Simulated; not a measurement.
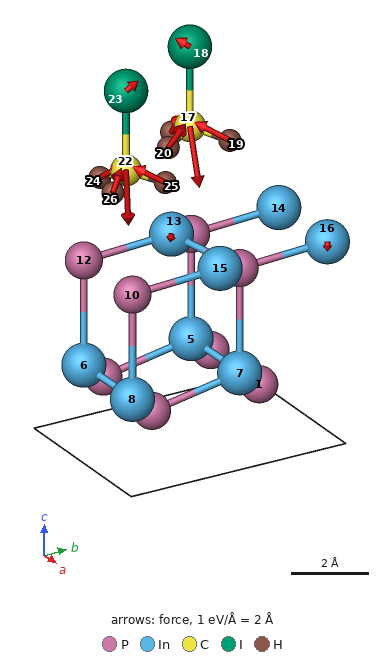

Starting geometry of a slab of composition In₄P₄H₃CI (cut from the F-43m phase) with the computed forces as red arrows. The picture is a ball-and-stick view of the cell of the calculation, outlined in the plane, without the vacuum (origin shifted), seen slightly off an axis.

Case: 2 CH3I a cell, inverted, over a top In site. The slab is the (1 1 1) face of InP with CH3I on it. 8 atoms are held fixed.

The calculation used DFT PBE+D3(BJ), scalar-relativistic, plane waves, PAW.

Input
```yaml
crystal:
  lattice:
    - [8.3347933232, 0.0, 0.0]
    - [-4.1673966616, 7.2181427532, 0.0]
    - [0.0, 0.0, 24.755131407]
  atoms:
    - { symbol: P, position: [0.5, 0.0, 0.3231653215] }
    - { symbol: P, position: [0.5, 0.5, 0.3231653215] }
    - { symbol: P, position: [0.0, 0.0, 0.3231653215] }
    - { symbol: P, position: [0.0, 0.5, 0.3231653215] }
    - { symbol: In, position: [0.1666666667, 0.8333333333, 0.3575285518] }
    - { symbol: In, position: [0.1666666667, 0.3333333333, 0.3575285518] }
    - { symbol: In, position: [0.6666666667, 0.8333333333, 0.3575285518] }
    - { symbol: In, position: [0.6666666667, 0.3333333333, 0.3575285518] }
    - { symbol: P, position: [0.6666666667, 0.8333333333, 0.4710064452] }
    - { symbol: P, position: [0.6666666667, 0.3333333333, 0.4710064452] }
    - { symbol: P, position: [0.1666666667, 0.8333333333, 0.4710064452] }
    - { symbol: P, position: [0.1666666667, 0.3333333333, 0.4710064452] }
    - { symbol: In, position: [0.3333333333, 0.6666666667, 0.4926342114] }
    - { symbol: In, position: [0.3333333333, 0.1666666667, 0.4926342114] }
    - { symbol: In, position: [0.8333333333, 0.6666666667, 0.4926342114] }
    - { symbol: In, position: [0.8333333333, 0.1666666667, 0.4926342114] }
    - { symbol: C, position: [0.4691216465, 0.6907582952, 0.618256651] }
    - { symbol: I, position: [0.4691216465, 0.6907582952, 0.7043802092] }
    - { symbol: H, position: [0.5808315136, 0.8265544347, 0.603318334] }
    - { symbol: H, position: [0.4932117973, 0.579053218, 0.603318334] }
    - { symbol: H, position: [0.3333333333, 0.6666666667, 0.603318334] }
    - { symbol: C, position: [0.7765533338, 1.253730271, 0.618256651] }
    - { symbol: I, position: [0.7765533338, 1.253730271, 0.7043802092] }
    - { symbol: H, position: [0.6326996213, 1.1969526482, 0.603318334] }
    - { symbol: H, position: [0.863624366, 1.3975819288, 0.603318334] }
    - { symbol: H, position: [0.8333333333, 1.1666666667, 0.603318334] }
basis:
  ecutwfc: 420
kpoints:
  mp_grid: { grid: [2, 2, 1] }
hamiltonian:
  xc: pbe
  dispersion: d3bj
scf:
  occupations: { method: gaussian, width: 0.05 }
output:
  forces: true
  eigenvalues: true
  write_density: true
  write_potential: true
  elf: true
  volumetric_format: npy
relax:
  adjacent_minimum: "off"
  f_tol: 0.04
  max_steps: 100
  constraints: [{ sites: [0, 1, 2, 3, 4, 5, 6, 7] }]
efield:
  axis: 3
  dipole_correction: true
  ramp_width: 0.04
```

Launched with:
```bash
dft run input.yaml --threads 4 --pin off --max-ram 10240MiB --backend cpu --events-out ev --progress --plain --runs-dir out
```

### Is this structure relaxed? If not, where do the atoms go?

It isn't relaxed: the largest force vector, on C17, is 0.82 eV/Å. The final displacements have little in common with the starting forces (cosine between the two patterns 0.13). The atom that moves furthest is I18 (4.51 Å at 58° to the normal (−c side)). By element the largest moves are I 4.51 Å, H 3.00 Å, C 1.75 Å, In 0.71 Å, P 0.23 Å. The cell stays as it was. Some distances before and after: In14–I18 8.156 → 3.254 Å, In13–I23 6.700 → 3.340 Å, In15–I18 6.111 → 3.722 Å, P12–In14 2.465 → 2.638 Å. New near contacts form, among them: In13–I23 (6.70 → 3.34 Å), In14–I18 (8.16 → 3.25 Å). Bond angles that change, for instance: In5–P11–In14 102.5° → 125.5°, P11–In14–P12 115.4° → 94.6°, P10–In14–P12 115.4° → 96.4°. The energy falls by 0.892 eV per cell of the calculation in 59 accepted moves (61 points after the start). Largest force component left free by the constraints: 0.8 eV/Å at the start, 0.031 eV/Å at the end. The line search rejected the trial step at point 33 of the run, counted from 0. 1 step only repeated the SCF at the same geometry. The forces were under the threshold at step 35 (counted from 0), but the run went on from there.

Limits of the set-up: the k-point mesh may be coarse for a cell with partly filled bands; the periodic images lie only 8.3 Å apart, so the values are limited by the cell's size.

Timing: the PBE+D3(BJ) relaxation behind this (26 atoms in its input) took 7.1 min on 4 threads of AMD EPYC 9R45 (Zen 5), with a peak memory of 4 GiB. The host was shared, and the program was a development build.
